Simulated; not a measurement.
## Run report: Zn$_{16}$Hg, nudged elastic band (part 2 of 3)

Zn$_{16}$Hg (defect cell, 17 atoms in the cell); DFT PBE, scalar-relativistic, plane waves, PAW, no spin polarisation; cutoff 420 eV, 4×4×4 k-mesh, Gaussian smearing of 0.1 eV. The structure derives from an entry of the Crystallography Open Database. It belongs to a series of runs on one base structure; here: climbing-image band for the jump of Hg by 2.29 A.

Geometry of the input (Å; fractional positions):
```
0.0000  4.5593  -5.1119
3.9485  -2.2796  -5.1119
-3.9485  -2.2796  -5.1119
Hg 0.1621  0.1182  0.4798
Zn 0.1562  0.4855  0.1590
Zn 0.7913  0.4801  0.4688
Zn 0.4757  0.1336  0.1286
Zn 0.1354  0.7908  0.8191
Zn 0.7975  0.7971  0.1413
Zn 0.4721  0.4811  0.8036
Zn 0.7988  0.1291  0.8010
Zn 0.8439  0.1812  0.1773
Zn 0.1975  0.8656  0.1957
Zn 0.8542  0.5207  0.8480
Zn 0.5383  0.5430  0.2055
Zn 0.1959  0.2050  0.8685
Zn 0.8406  0.8476  0.5103
Zn 0.5190  0.8582  0.8493
Zn 0.2124  0.5543  0.5404
Zn 0.5369  0.2033  0.5316
```

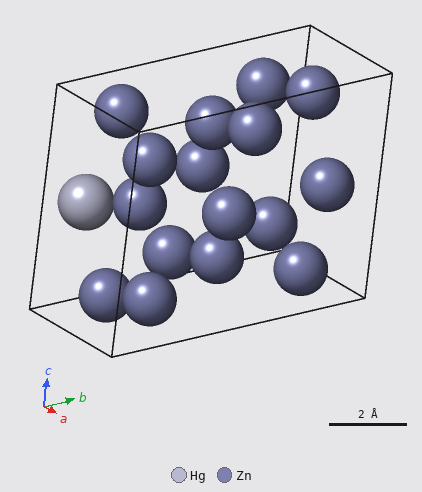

Fig. 1: The starting structure (spheres-only view of the cell of the calculation, seen slightly off an axis).

**The program's output, continued**
```
NEB image 1
preconditioner: auto → Kerker (q_TF=auto, 2.611 Å⁻¹)  [metal: Δε(μ)=0.013 eV  Ē_g=10.671 eV  σ=0.100 eV  W_gap=0.07  n_scr=88 (ndim 8)  ℏωp=31.9 eV  f_vac=0.006  D(μ)=4.31/eV (n_scr^D=20)]
SCF 54 converged in 8 iterations: F = -66917.260435 eV  dr2 = 9.87e-8
NEB image 2
preconditioner: auto → Kerker (q_TF=auto, 2.611 Å⁻¹)  [metal: Δε(μ)=0.041 eV  Ē_g=10.649 eV  σ=0.100 eV  W_gap=0.23  n_scr=88 (ndim 8)  ℏωp=31.9 eV  f_vac=0.001  D(μ)=4.21/eV (n_scr^D=20)]
SCF 55 converged in 8 iterations: F = -66917.177865 eV  dr2 = 3.70e-8
NEB image 3
preconditioner: auto → Kerker (q_TF=auto, 2.611 Å⁻¹)  [metal: Δε(μ)=0.018 eV  Ē_g=10.628 eV  σ=0.100 eV  W_gap=0.10  n_scr=88 (ndim 8)  ℏωp=31.9 eV  f_vac=0.000  D(μ)=5.39/eV (n_scr^D=26)]
SCF 56 converged in 6 iterations: F = -66917.122877 eV  dr2 = 6.14e-8
NEB image 4
preconditioner: auto → Kerker (q_TF=auto, 2.611 Å⁻¹)  [metal: Δε(μ)=0.042 eV  Ē_g=10.649 eV  σ=0.100 eV  W_gap=0.24  n_scr=88 (ndim 8)  ℏωp=31.9 eV  f_vac=0.001  D(μ)=4.21/eV (n_scr^D=20)]
SCF 57 converged in 8 iterations: F = -66917.177652 eV  dr2 = 1.96e-8
NEB image 5
iter 1 solved again at ethr=2.78e-6 eV; its pass at ethr=3.10e-3 eV (dr2=5.90e-3 eV) is discarded
SCF iter   1: F=—  HF=-66917.261996 eV  |F-HF|=—  |Δ(HF+E_count)|=         —  Δρ=1.38e-3  dr2=6.24e-3  ethr=2.78e-6  ⟨swp⟩=2.0  Hψ=17599  notcnv=0
preconditioner: auto → Kerker (q_TF=auto, 2.611 Å⁻¹)  [metal: Δε(μ)=0.016 eV  Ē_g=10.670 eV  σ=0.100 eV  W_gap=0.09  n_scr=88 (ndim 8)  ℏωp=31.9 eV  f_vac=0.006  D(μ)=4.30/eV (n_scr^D=20)]
SCF iter   2: F=—  HF=-66917.260923 eV  |F-HF|=—  |Δ(HF+E_count)|=   1.07e-3  Δρ=8.00e-4  dr2=2.23e-3  ethr=2.78e-6  ⟨swp⟩=1.5  Hψ=4368  notcnv=0
SCF iter   3: F=—  HF=-66917.260555 eV  |F-HF|=—  |Δ(HF+E_count)|=   3.68e-4  Δρ=3.59e-4  dr2=2.33e-4  ethr=1.05e-6  ⟨swp⟩=2.0  Hψ=7394  notcnv=0
SCF iter   4: F=—  HF=-66917.260438 eV  |F-HF|=—  |Δ(HF+E_count)|=   1.17e-4  Δρ=1.20e-4  dr2=4.27e-5  ethr=1.10e-7  ⟨swp⟩=2.0  Hψ=7335  notcnv=0
SCF iter   5: F=—  HF=-66917.260403 eV  |F-HF|=—  |Δ(HF+E_count)|=   3.48e-5  Δρ=3.32e-5  dr2=6.23e-6  ethr=2.01e-8  ⟨swp⟩=2.1  Hψ=7377  notcnv=0
SCF iter   6: F=—  HF=-66917.260402 eV  |F-HF|=—  |Δ(HF+E_count)|=   6.00e-7  Δρ=1.49e-5  dr2=8.51e-7  ethr=2.94e-9  ⟨swp⟩=2.6  Hψ=7215  notcnv=0
SCF iter   7: F=—  HF=-66917.260402 eV  |F-HF|=—  |Δ(HF+E_count)|=   3.61e-8  Δρ=1.48e-5  dr2=4.84e-7  ethr=4.01e-10  ⟨swp⟩=2.0  Hψ=7342  notcnv=0
SCF iter   8: F=-66917.260402 eV  HF=-66917.260402 eV  |F-HF|=1.29e-8  |Δ(HF+E_count)|=   1.88e-7  Δρ=3.22e-6  dr2=6.17e-8  ethr=4.72e-11  ⟨swp⟩=3.1  Hψ=18139  notcnv=0
SCF 58 converged in 8 iterations: F = -66917.260402 eV  dr2 = 6.17e-8
NEB image 1
NSCF: frozen V_eff on 32 k-points
NEB image 2
NSCF: frozen V_eff on 32 k-points
NEB image 4
NSCF: frozen V_eff on 32 k-points
NEB image 5
NSCF: frozen V_eff on 32 k-points
NEB image 3
NSCF: frozen V_eff on 32 k-points
the band table was solved once a step of the walk had ended and its energy, with any forces and stress, was formed, with the checks that follow a solve (16573 applications of the Hamiltonian). They found nothing against the state; the energy, forces and stress were not computed again (output.eigenvalues in the input reference)
NEB iter  12: max|band force component| = 2.468e-2 eV/Å  barrier→ = 0.1738 eV  barrier← = 0.1736 eV  CI = image 3  Δτ_max = 0.0000 Å  (38 SCF iters)
```

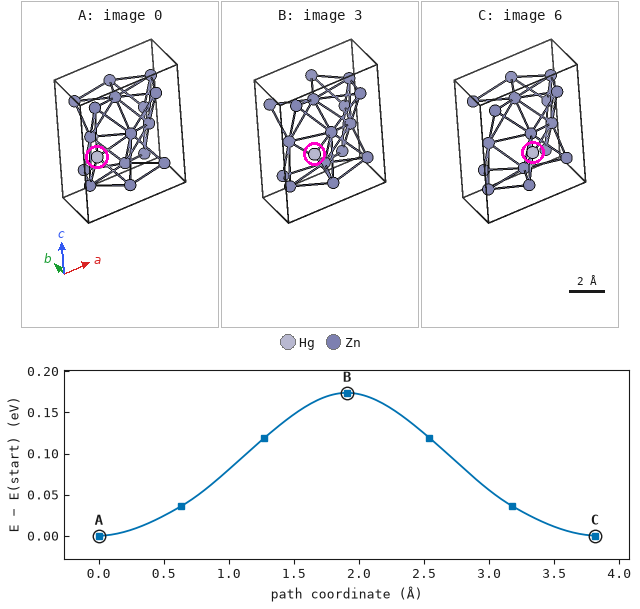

Fig. 2: Images of the last band (counted from 0; ball-and-stick, simulation cell, seen slightly off an axis), with the moving atom and its periodic copies ringed, above the energy along the path; the line is a cubic interpolation that uses the forces. The highest image is number 3, 0.174 eV above the start and 0.174 eV above the end (the climbing image); start and end have the same energy. The path is 3.81 Å long, and Hg1 moves most (2.29 Å). The band converged in 12 iterations.

```
SCF converged after 6 iterations
Free energy (F): -66917.122877 eV
Harris-Foulkes:  -66917.122877 eV  (|F-HF|=6.25e-8)
Internal energy: -66917.095938 eV  (E = F + TS)
E sigma→0 (E₀):  -66917.109408 eV
Entropy (-TS):   -0.026939 eV (-1.585 meV/atom)
Fermi energy:    10.728346 eV
--- Per-component energies (eV) ---
  E_band       = 280.449807
  E_kinetic    = 2699.343856
  E_local      = -27854.677999  (includes V_loc(G=0)·N_el)
  E_nonlocal   = 9838.200595
  E_hartree    = 11703.247012
  E_xc         = -2423.896925
  E_vxc        = -1103.975705  (∫ρ·V_xc dr)
  E_paw        = -39138.352461  (= ΣΔE_a)
  E_vpaw       = -6704.912463  (= ΣTr[D̂ρ^β])
  E_aug_tail   = -0.004918  (compensation charges beyond the density's cutoff)
  E_ewald      = -21740.955097
  E_smearing   = -0.026939  (= −TS)
  E_closure    = 0.000000  (closes the sum)
  Σ components = -66917.122877   (vs F -66917.122877, Δ=0.00e0)
--- Forces (eV/Å), atoms counted from 1 ---
  atom   1  Hg     0.00083300     0.00093888     0.00414270
  atom   2  Zn     0.00336950    -0.00052706     0.00296851
  atom   3  Zn    -0.00272133    -0.00198571    -0.00196700
  atom   4  Zn    -0.00346122    -0.00206747    -0.00635644
  atom   5  Zn     0.00123929     0.00086577    -0.00913465
  atom   6  Zn     0.00109979     0.00324172     0.00341988
  atom   7  Zn    -0.00457186     0.00302800     0.00218834
  atom   8  Zn     0.00033106    -0.00518726     0.00138986
  atom   9  Zn     0.00384641     0.00286798     0.00025378
  atom  10  Zn     0.00006328    -0.00018047    -0.00335547
  atom  11  Zn     0.00299917     0.00114846    -0.00021047
  atom  12  Zn     0.00445522     0.00234544     0.00143984
  atom  13  Zn     0.00084511    -0.00026403     0.00588685
  atom  14  Zn    -0.00337548     0.00088105    -0.00300192
  atom  15  Zn     0.00029166     0.00097528     0.00434660
  atom  16  Zn    -0.00091528    -0.00358994    -0.00414880
  atom  17  Zn    -0.00430767    -0.00239553     0.00221638
  max |Σ_I F_I| component: 9.51e-5 eV/Å
--- Band table (eV; the first three rows and the last of 32) ---
  k-point 0: bands = ["-104.2378", "-52.7346", "-52.6623", "-52.6252", "0.7998", "2.3360", "2.5142", "2.5619", "2.5633", "2.6017", "2.6202", "2.6317", "2.6558", "2.6767", "2.7074", "2.7857", "2.7960", "2.8292", "2.8320", "2.8675", "2.8770", "2.8848", "2.9086", "2.9357", "2.9585", "2.9631", "2.9916", "3.0004", "3.0081", "3.0316", "3.0718", "3.0805", "3.1010", "3.1066", "3.1246", "3.1470", "3.1587", "3.1878", "3.1933", "3.2354", "3.2585", "3.2735", "3.2945", "3.3198", "3.3260", "3.3574", "3.3835", "3.4031", "3.4499", "3.4658", "3.4762", "3.4826", "3.4943", "3.4973", "3.5365", "3.5392", "3.5566", "3.5662", "3.5853", "3.5892", "3.6187", "3.6278", "3.6483", "3.6498", "3.6782", "3.6908", "3.6944", "3.7067", "3.7104", "3.7281", "3.7303", "3.7504", "3.7511", "3.7843", "3.7892", "3.7985", "3.7999", "3.8217", "3.8436", "3.8496", "3.8629", "3.8697", "3.8816", "3.8819", "3.9018", "3.9851", "4.0224", "4.0579", "4.0729", "4.0918", "4.8214", "4.9271", "5.1394", "5.7474", "5.8275", "5.9360", "6.0056", "6.5261", "6.5498", "6.8621", "8.2188", "8.4540", "8.6281", "9.2312", "11.2097", "11.3772", "11.6079", "11.8101", "11.8942", "11.9300", "13.3728", "13.5805", "13.5959", "14.9047", "15.0925", "15.2174", "15.6023", "15.6792", "15.7206", "15.8602", "15.9523", "16.0350", "16.1198", "16.3236", "16.4686", "16.6884", "16.9453", "17.0863"]
  k-point 1: bands = ["-104.2378", "-52.7346", "-52.6623", "-52.6252", "1.1516", "2.2725", "2.4521", "2.5325", "2.5903", "2.6249", "2.6309", "2.6748", "2.6773", "2.7137", "2.7289", "2.7582", "2.7910", "2.8148", "2.8352", "2.8484", "2.8575", "2.9032", "2.9119", "2.9344", "2.9406", "2.9579", "2.9654", "2.9997", "3.0445", "3.0593", "3.0760", "3.0802", "3.1080", "3.1202", "3.1332", "3.1455", "3.1599", "3.1821", "3.2088", "3.2268", "3.2336", "3.2551", "3.2851", "3.3040", "3.3169", "3.3347", "3.3463", "3.3593", "3.3784", "3.4278", "3.4316", "3.4541", "3.4711", "3.4720", "3.4951", "3.5091", "3.5381", "3.5382", "3.5509", "3.5519", "3.5684", "3.5888", "3.6060", "3.6194", "3.6270", "3.6364", "3.6599", "3.6604", "3.6948", "3.7094", "3.7236", "3.7486", "3.7492", "3.7583", "3.7623", "3.7972", "3.8041", "3.8152", "3.8201", "3.8404", "3.8419", "3.8691", "3.8960", "3.9082", "3.9480", "3.9647", "4.0351", "4.0462", "4.0882", "4.1052", "4.1804", "5.1416", "5.4126", "5.5077", "5.6527", "5.7942", "5.8738", "6.5122", "7.7303", "7.8818", "8.2395", "9.2862", "9.6450", "9.9118", "10.3845", "10.6193", "10.9792", "11.6164", "12.0657", "12.7167", "12.9710", "13.1297", "13.3842", "13.3886", "13.6587", "13.7953", "14.1523", "14.6096", "14.6762", "15.4056", "15.8250", "16.6246", "16.7896", "17.3658", "17.4383", "17.5507", "17.7117", "17.9176"]
  k-point 2: bands = ["-104.2378", "-52.7346", "-52.6623", "-52.6252", "1.5110", "1.9160", "2.4992", "2.5646", "2.5791", "2.6414", "2.6645", "2.6679", "2.7336", "2.7343", "2.7787", "2.7792", "2.7941", "2.8103", "2.8382", "2.8424", "2.8562", "2.8914", "2.8997", "2.9137", "2.9387", "2.9745", "2.9761", "3.0047", "3.0239", "3.0329", "3.0501", "3.0504", "3.0666", "3.1014", "3.1106", "3.1333", "3.1524", "3.1608", "3.1634", "3.2061", "3.2092", "3.2493", "3.2583", "3.2809", "3.2869", "3.3291", "3.3471", "3.3645", "3.3824", "3.3881", "3.4034", "3.4252", "3.4307", "3.4528", "3.4636", "3.4668", "3.4836", "3.5123", "3.5304", "3.5315", "3.5483", "3.5950", "3.5954", "3.6114", "3.6375", "3.6448", "3.6475", "3.6730", "3.6767", "3.6930", "3.7101", "3.7241", "3.7254", "3.7708", "3.7755", "3.7852", "3.7944", "3.8049", "3.8087", "3.8366", "3.8547", "3.8702", "3.9088", "3.9191", "3.9907", "4.0169", "4.0351", "4.0377", "4.0910", "4.1294", "4.2095", "4.7267", "4.9471", "5.4384", "6.0597", "6.2706", "7.0969", "7.5987", "7.6467", "7.8125", "8.0778", "8.7307", "9.1834", "9.6144", "10.3197", "10.3207", "11.5021", "11.6011", "11.9084", "12.1087", "12.1789", "12.5753", "12.9796", "13.2454", "13.5801", "13.9344", "14.1553", "15.0145", "15.2452", "15.6095", "15.8060", "17.1077", "17.1708", "17.3674", "17.3904", "17.7457", "17.7539", "17.8778"]
  k-point 31: bands = ["-104.2378", "-52.7346", "-52.6623", "-52.6252", "1.4870", "1.9351", "2.4880", "2.5401", "2.5634", "2.6185", "2.6711", "2.6893", "2.7142", "2.7340", "2.7560", "2.7828", "2.7915", "2.8122", "2.8324", "2.8510", "2.8695", "2.8920", "2.9074", "2.9228", "2.9417", "2.9564", "2.9758", "2.9944", "3.0041", "3.0363", "3.0542", "3.0587", "3.0714", "3.0868", "3.1148", "3.1257", "3.1441", "3.1620", "3.2055", "3.2165", "3.2296", "3.2467", "3.2652", "3.2908", "3.3067", "3.3294", "3.3430", "3.3537", "3.3937", "3.3994", "3.4166", "3.4426", "3.4474", "3.4572", "3.4785", "3.4963", "3.5258", "3.5322", "3.5428", "3.5613", "3.5692", "3.5863", "3.5999", "3.6129", "3.6229", "3.6334", "3.6565", "3.6578", "3.6761", "3.6911", "3.7030", "3.7284", "3.7330", "3.7447", "3.7615", "3.7741", "3.7878", "3.7966", "3.8179", "3.8351", "3.8402", "3.8617", "3.8931", "3.9207", "3.9605", "4.0006", "4.0371", "4.0549", "4.0878", "4.1099", "4.2016", "4.7835", "4.8700", "5.3871", "6.1865", "6.2458", "7.2105", "7.2376", "7.5760", "7.8733", "8.1063", "8.7822", "9.1797", "9.7457", "10.0893", "10.3864", "11.4919", "11.7063", "11.9107", "12.1105", "12.3001", "12.7717", "13.0740", "13.1808", "13.5400", "13.8949", "14.1366", "14.9027", "15.3060", "15.4455", "15.8413", "16.9993", "17.1830", "17.2663", "17.5112", "17.6546", "17.7303", "17.7808"]
this run last wrote the band of iteration 12 to [file]; this run last wrote the band within `neb.f_tol` of iteration 5 to [file]
--- NEB band (7 images, 12 band iterations, 497 SCF iterations) ---
  forward barrier  = 0.173758 eV
  backward barrier = 0.173555 eV
  lagrangian_above_aufbau_ev (what the smearing adds, to first order; not taken off the barriers): saddle image -0.015599 eV, end points -0.011474 and -0.011416 eV
  climbing image's point = of an order that was not read
  energies are F+E_penalty+E_count in eV, relative to image 0
  image     s (Å)  Δ vs image 0  max|band force component| (eV/Å)
      0    0.0000      0.000000                                 —
      1    0.6358      0.036201                          1.852e-2
      2    1.2716      0.118771                          2.468e-2
  *   3    1.9074      0.173758                          9.139e-3
      4    2.5421      0.118984                          1.804e-2
      5    3.1770      0.036234                          2.224e-2
      6    3.8117      0.000203                                 —
  climbing-image geometry (image 3):
  cell:  # Å, volume = 276.0765 Å³
    - [0.0, 4.5592968124, -5.1118931393]
    - [3.9484668629, -2.2796484062, -5.1118931393]
    - [-3.9484668629, -2.2796484062, -5.1118931393]
  atoms:
    - { symbol: Hg, position: [0.30256182301106715, -0.030197234579706578, 0.4868765321363172] }
    - { symbol: Zn, position: [0.14798868098149814, 0.4497647505820831, 0.1635586472065964] }
    - { symbol: Zn, position: [0.8029795977816455, 0.46948718456882177, 0.46475045820099903] }
    - { symbol: Zn, position: [0.519617662433421, 0.18640446349742623, 0.12111250107636373] }
    - { symbol: Zn, position: [0.07418859966932978, 0.7408178511566582, 0.822443264408903] }
    - { symbol: Zn, position: [0.7830269858830128, 0.8147572071274242, 0.16357223458299375] }
    - { symbol: Zn, position: [0.4585825707152068, 0.5082473492065802, 0.7835438029888909] }
    - { symbol: Zn, position: [0.8410870578842388, 0.12504704462965266, 0.7836070460292522] }
    - { symbol: Zn, position: [0.8839739114575152, 0.20214333958487346, 0.20760837546176142] }
    - { symbol: Zn, position: [0.17688258674173793, 0.8434880395576614, 0.1575672732275385] }
    - { symbol: Zn, position: [0.8297536722071115, 0.49613943841882413, 0.8355425764770064] }
    - { symbol: Zn, position: [0.5356876963766527, 0.5509206432520536, 0.20803234943995436] }
    - { symbol: Zn, position: [0.21226240201050953, 0.2117995057664463, 0.8780632212058184] }
    - { symbol: Zn, position: [0.8504643703347147, 0.8543136494205775, 0.517281110900757] }
    - { symbol: Zn, position: [0.5447649709856334, 0.8782826183417638, 0.8775187018107041] }
    - { symbol: Zn, position: [0.18751937572813637, 0.516647944749904, 0.517199275136661] }
    - { symbol: Zn, position: [0.5431024801985674, 0.20971398236895472, 0.5395004075594816] }
```

Run time: the PBE path search behind this (17 atoms in its input) took 29 min of wall time on 4 threads of Intel Xeon 6975P-C (Granite Rapids), with a peak memory of 4.8 GiB. Launch command: `dft run input.yaml --threads 4 --pin off --max-ram 8192MiB --backend cpu --events-out ev --progress --plain --runs-dir out`. The host was shared, and the program was a development build.
